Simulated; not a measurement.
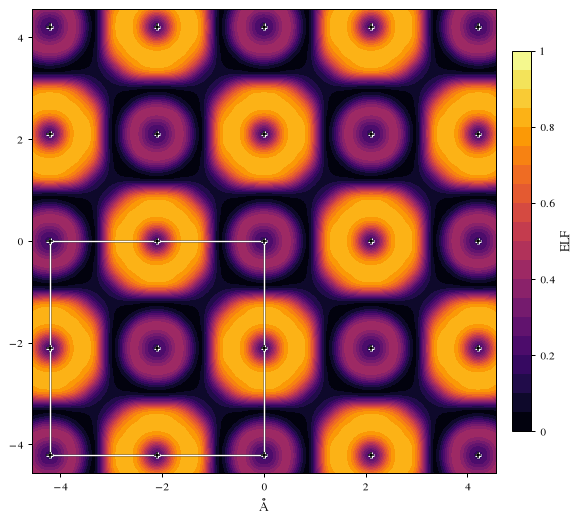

The electron localisation function on a plane through atoms (crosses mark nuclei in the plane).

All numbers below come from an electronic-structure code, DFT PBEsol, scalar-relativistic, plane waves, PAW.

Candidates:
A. MgO, a = 4.21 Å, b = 4.21 Å, c = 4.21 Å, α = 90.00°, β = 90.00°, γ = 90.00°. Space group Fm-3m; a generated structure, not necessarily the stable one.
B. Ti$_{3}$AlC$_{2}$, a = 3.05 Å, b = 3.05 Å, c = 18.50 Å, α = 90.00°, β = 90.00°, γ = 120.00°. Space group P6₃/mmc; computed without spin polarisation.
C. Cu, a = 3.56 Å, b = 3.56 Å, c = 3.56 Å, α = 90.00°, β = 90.00°, γ = 90.00°. Space group Fm-3m; a generated structure, not necessarily the stable one; computed without spin polarisation.

**Which system is this?**

Candidate A: MgO on the (001) plane of the conventional cell, which holds Mg and O. Mg–O (2.11 Å): the ELF peaks at about 0.85 in the valence shell of O, 0.7 Å from its nucleus, and is about 0.35 at the midpoint; a closed-shell, largely ionic contact.

Cost: 3 timed runs behind this (PBEsol cell relaxation) took 3.2 to 92 s of wall time each, on 4 threads of Intel Xeon 6975P-C (Granite Rapids) or Intel Xeon Platinum 8259CL (Skylake/Cascade Lake). The hosts were shared, so the times are rough. The program was a development build.
